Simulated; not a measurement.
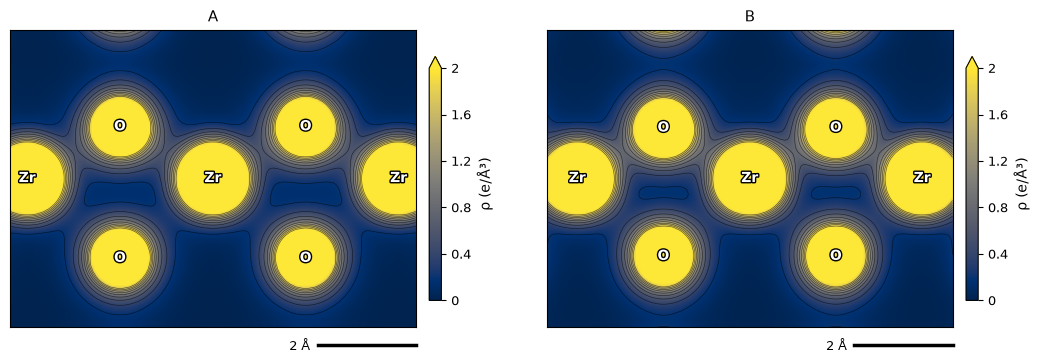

ZrO₂. The valence electron density of two cells that differ in size and shape, on the (100) plane of each (indices in the axes of the calculation cell), at one length scale and on one colour scale: A has 12.8 Å³ an atom and B 10.7.

Space group P4₂/nmc.

All numbers below come from DFT r2SCAN, scalar-relativistic, plane waves, PAW.

The density is the valence pseudo-density of a PAW calculation; it isn't the true density close to the nuclei.

What changes from the larger cell to the smaller?

From the larger cell to the smaller, Zr–O goes from 2.16 to 2.03 Å, and the density at its midpoint from 0.59 to 0.79 e/Å³; the pressure goes from −24 to 15 GPa; the Kohn–Sham gap goes from 4.0 eV to 4.9 eV.

Of two timed runs behind this (r2SCAN single point; inputs of 6 atoms), the shorter took 8.2 s of wall time and the longer 8.7 s, on 2 threads of Arm Neoverse V1. The hosts were shared with other jobs. The program was a development build.
